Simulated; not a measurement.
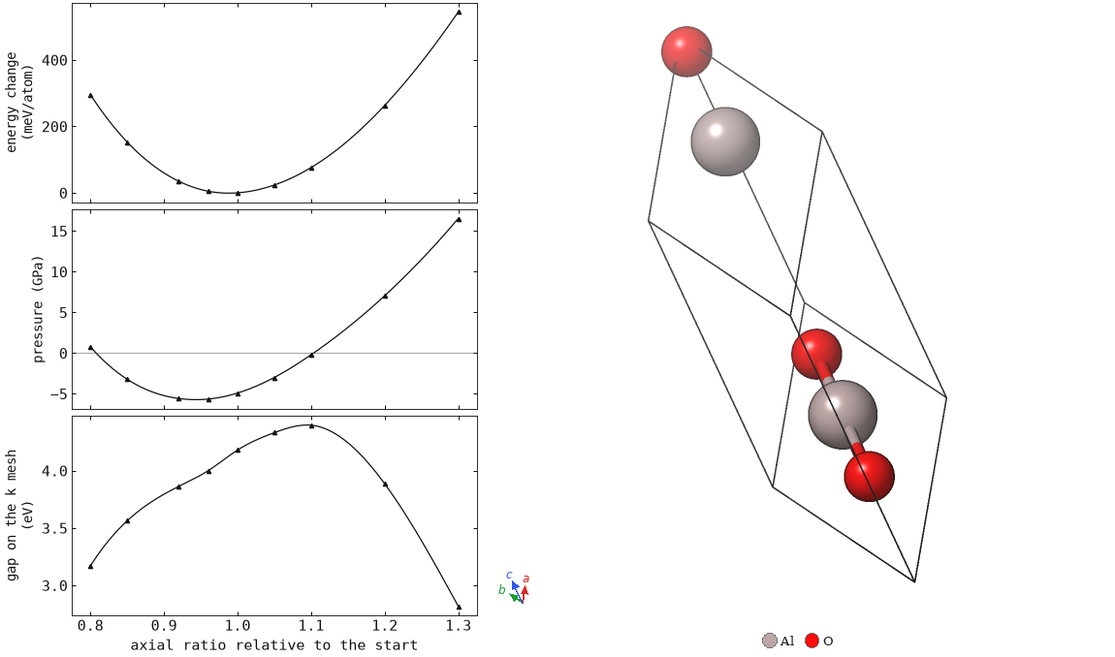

Plotted: energy change, pressure and gap on the k mesh against relative axial ratio for Al₂O₃, space group R3m (No. 160). The cell is drawn beside the plot.

Starting cell:
```xyz
5
Lattice="1.5008 0.8665 5.7667 -1.5008 0.8665 5.7667 0.0000 -1.7330 5.7667" Properties=species:S:1:pos:R:3 pbc="T T T"
Al    0.0000    0.0000   13.9623
Al    0.0000    0.0000    5.3066
O     0.0000    0.0000   16.8128
O     0.0000    0.0000    7.2293
O     0.0000    0.0000    3.3475
```

Computed with an electronic-structure code: deformation of a crystal at fixed volume, lengths along the axis scaled against those across it, fractional coordinates fixed, by plane-wave density functional theory with PAW datasets, free energies less that of the undisturbed cell, pressure positive in compression; scalar-relativistic. Level: LDA, no spin polarisation.

wave cutoff 300 eV; k mesh 12×12×12; occupations Gaussian; smearing width 0.05 eV; k shift (0, 0, 0) (mesh steps); start as given; path axial; axis direction (0, 0, 1) (Cartesian unit vector).

Q: Where does the curve of the energy change have its lowest point?

A: The lowest computed point is at relative axial ratio 1.00 (0 meV/atom).

Q: Read off the course of the pressure.

A: It goes from 0.8 GPa at relative axial ratio 0.80 to 16.5 GPa at 1.30, not monotonically, with a low of −5.7 GPa at 0.96, and changes sign near 0.81 and 1.10.

Note: cutoff under the advised one; reference crystal is not relaxed; the atomic fractions, and in a volume scan the shape, are frozen while scaling, which makes layered, chain and framework solids too stiff.

Cost: 9 of the runs behind this (LDA single point; inputs of 5 atoms) took 7 to 14 s of wall time each (median 12 s), on one thread of Intel Xeon at 2.7 GHz. Launch command: `dft run input.yaml --threads 1 --pin off --max-ram 2560MiB --backend cpu --events-out ev --progress --plain --runs-dir out`. The hosts were shared, so the times are rough. The program was a development build.
